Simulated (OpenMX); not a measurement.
## A series of single points on Ti

System: Ti (Fm-3m, 1 atom in the cell).
Method: Kohn-Sham DFT of a periodic cell, PBE, OpenMX 2013 PBE set, no spin polarisation (OpenMX 3.8.5).

The 7 runs differ only in the geometry, by an even scaling of the cell at fixed fractional positions. The structure derives from an entry of the Crystallography Open Database.

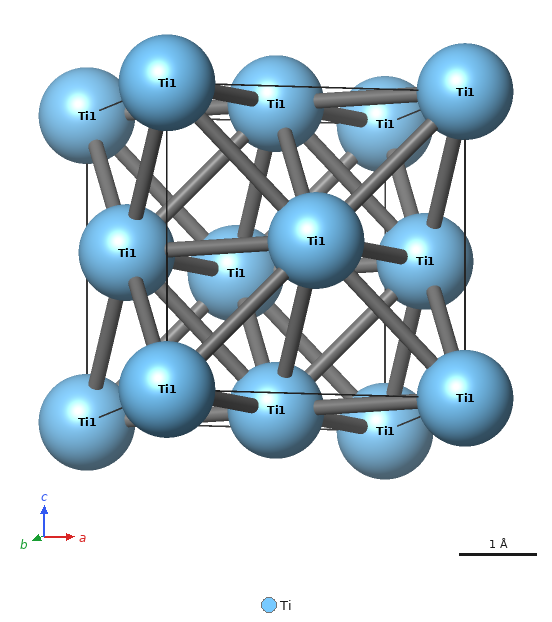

Figure 1. The structure of run 4 (ball-and-stick view of the cell 4 times as large as that of the calculation, set on its symmetry axes, seen at an oblique angle; atoms are numbered from 1 in the order of the input).

**Input of run 4**
```
System.CurrrentDirectory             ./
System.Name                          Ti
DATA.PATH                            ./DFT_DATA13
level.of.stdout                      1
level.of.fileout                     1
Species.Number                       1
<Definition.of.Atomic.Species
  Ti  Ti7.0-s3p2d1           Ti_PBE13
Definition.of.Atomic.Species>

Atoms.Number                         1
Atoms.SpeciesAndCoordinates.Unit     FRAC
<Atoms.SpeciesAndCoordinates
    1  Ti    0.0000000000    0.0000000000    0.0000000000   6.000  6.000
Atoms.SpeciesAndCoordinates>

Atoms.UnitVectors.Unit               Ang
<Atoms.UnitVectors
     0.0000000000    2.0300000000    2.0300000000
     2.0300000000    0.0000000000    2.0300000000
     2.0300000000    2.0300000000    0.0000000000
Atoms.UnitVectors>

scf.XcType                           GGA-PBE
scf.SpinPolarization                 off
scf.ElectronicTemperature            580.226
scf.energycutoff                     350.0
scf.maxIter                          100
scf.EigenvalueSolver                 band
scf.Kgrid                            11 11 11
scf.Mixing.Type                      rmm-diisk
scf.Init.Mixing.Weight               0.05
scf.Min.Mixing.Weight                0.001
scf.Max.Mixing.Weight                0.3
scf.Mixing.History                   25
scf.Mixing.StartPulay                8
scf.criterion                        1.0e-8
scf.stress.tensor                    on
MD.Type                              nomd
```

Command:
```bash
openmx Ti.dat -nt 1 > Ti.std
```

Run 6 has the same physical settings and fractional positions; its lattice vectors (Å) are:
```
   0.000000    2.056714    2.056714
   2.056714    0.000000    2.056714
   2.056714    2.056714    0.000000
```

**Results, with one run withheld**

| run | volume per atom (Å³) | free energy per atom, from the lowest run given (meV) |
| --- | --- | --- |
| 1 | 15.727 | 32.31 |
| 2 | 16.062 | 15.02 |
| 3 | 16.396 | 4.26 |
| 4 | 16.731 | 0.00 |
| 5 | 17.065 | 1.00 |
| 6 | 17.400 | ? |
| 7 | 17.735 | 17.86 |

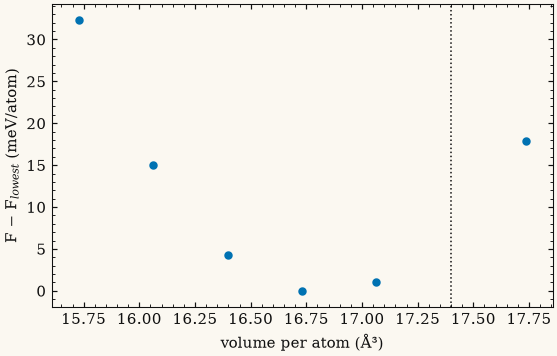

Figure 2. Free energy per atom of the runs given; the dotted line marks run 6.

Fit the runs given and predict run 6.

A cubic polynomial in V^(−2/3) (the Birch–Murnaghan form), fitted to the 6 runs given, misses them by at most 0.12 meV per atom. With x = V^(−2/3) − 0.15369 Å⁻², it reads F = 1.0033 + 1861.6 x + 6.6147e+05 x² − 30578 x³ (meV per atom). At run 6 it gives 7.16 meV per atom, and the run itself gives 6.92. The fit has its minimum at 16.828 Å³ per atom, where V d²F/dV² gives 130 GPa: the bulk modulus at this level, since symmetry fixes the shape and the positions.

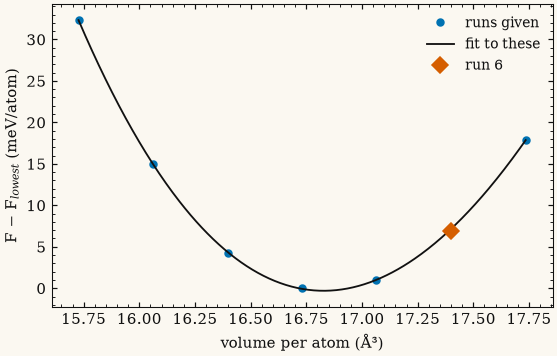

Figure 3. The fit and the withheld run.

**Some lines of the output (run 6)**
```
[...]
  Cell_Volume =    117.421589786367 (Bohr^3)
        Total energy (Hartree) at MD = 1
   kloop=0
   kloop=1
   kloop=665
```

Notes: With a small basis of atomic orbitals these values can differ much from converged plane-wave results.

Timing: 7 timed runs behind this (PBE single point) took 17 to 20 s of wall time each (median 18 s), on one thread of Arm Neoverse V2. The hosts were shared with other jobs, which can slow a run.
